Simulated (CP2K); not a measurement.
System: Co₃Mo, space group Pm-3m (No. 221).

Starting cell:
```xyz
4
Lattice="3.5627 0.0000 0.0000 0.0000 3.5627 0.0000 0.0000 0.0000 3.5627" Properties=species:S:1:pos:R:3 pbc="T T T"
Mo    0.0000    0.0000    0.0000
Co    0.0000    1.7813    1.7813
Co    1.7813    0.0000    1.7813
Co    1.7813    1.7813    0.0000
```

Computed with CP2K 2026.2: DFT in Gaussian orbitals with a plane-wave density, collinear spins; energies at scaled volumes of the given cell, shape and fractions fixed, counted from the fit's minimum, third-order Birch-Murnaghan fit. Level: LDA, collinear spin.

- k mesh: 8×8×8
- occupations: Fermi–Dirac
- smearing width: 0.01 eV
- potentials: GTH PADE with UZH TZVP basis
- density cutoff: 11560 eV
- program settings: ngrids 5, basis sets Mo TZVP-MOLOPT-PBE-GTH-q14, basis sets Co TZVP-MOLOPT-PBE-GTH-q17, cutoff ry 850 Ry, rel cutoff ry 60 Ry

What does the calculation give for the energy and pressure against volume? The volume takes the values 10.63, 10.85, 11.08, 11.30, 11.53, 11.76, 11.98 Å³/atom.

A third-order Birch–Murnaghan fit gives V0 = 10.85 Å³/atom, B0 = 318 GPa and B′ = 4.4. The energy is 4.62 meV/atom at volume 10.63 Å³/atom and 98.84 meV/atom at 11.98 Å³/atom; the lowest computed point is at volume 10.85 Å³/atom (0.01 meV/atom). The pressure falls from 6.82 GPa at volume 10.63 Å³/atom to −25.46 GPa at 11.98 Å³/atom, and changes sign near 10.85 Å³/atom.

```tsv
volume (Å³/atom)	energy (meV/atom)	pressure (GPa)
10.63	4.62	6.82
10.85	0.01	-0.15
11.08	4.73	-6.40
11.30	17.80	-12.03
11.53	38.38	-17.04
11.76	65.65	-21.51
11.98	98.84	-25.46
```

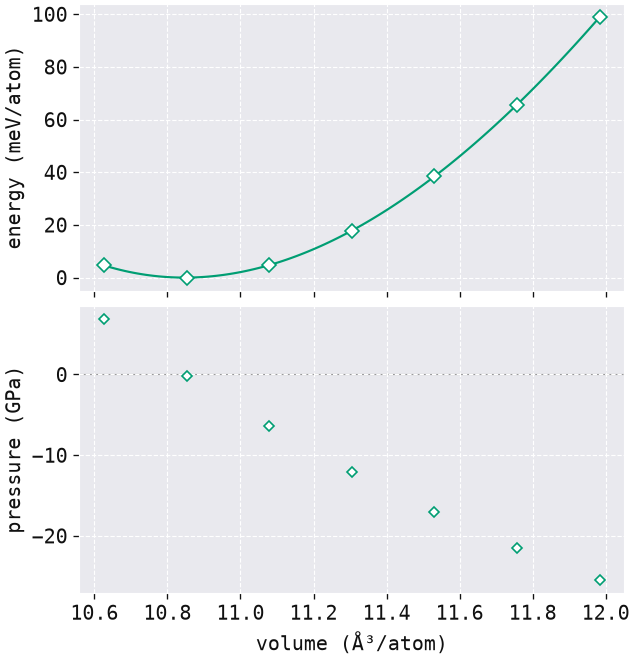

Cost: the LDA equation of state behind this (4 atoms in its input) took 35 min on 3 threads of Arm Neoverse V2. The host was shared with other jobs.
